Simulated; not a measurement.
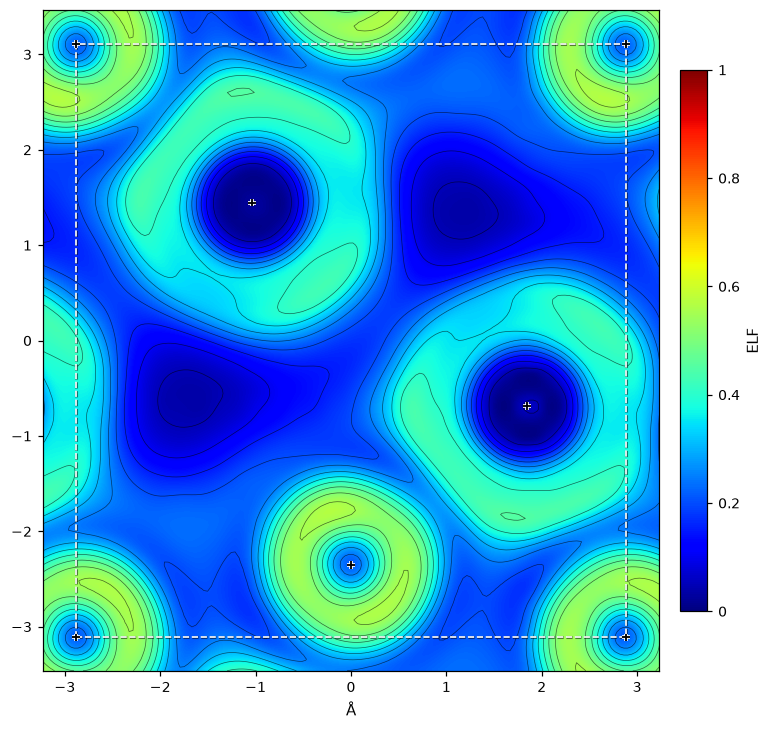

The electron localisation function on a plane through atoms (crosses mark nuclei in the plane).

The calculation used DFT PBEsol, scalar-relativistic, plane waves, PAW.

Candidates:
A. CuO, a = 3.84 Å, b = 3.85 Å, c = 5.35 Å, α = 90.00°, β = 90.00°, γ = 90.00°. Space group Cccm; a structure from a database of computed crystals, not necessarily the ambient phase; changed on purpose from its base cell (biaxial strain in the a-b plane, c and atoms relaxed: -6.0 %); computed pressure about 9 GPa in this cell; computed without spin polarisation.
B. GePd, a = 5.76 Å, b = 3.53 Å, c = 6.22 Å, α = 90.00°, β = 90.00°, γ = 90.00°. Space group Pnma.

Question: Which system is this?

Answer: Candidate B: GePd on the (010) plane of the conventional cell, which holds Pd and Ge. Ge–Pd (2.49 Å): the ELF is about 0.35 at the midpoint: no shared electron pair shows on this line. Ge–Pd (2.63 Å): the ELF is about 0.35 at the midpoint: no shared electron pair shows on this line.

Of two timed runs behind this (PBEsol cell relaxation; inputs of 8 atoms), the shorter took 3.7 min of wall time and the longer 4.8 min, on 1 to 2 threads of Arm Neoverse N1 or Arm Neoverse V2. The hosts were shared with other jobs. The program was a development build.
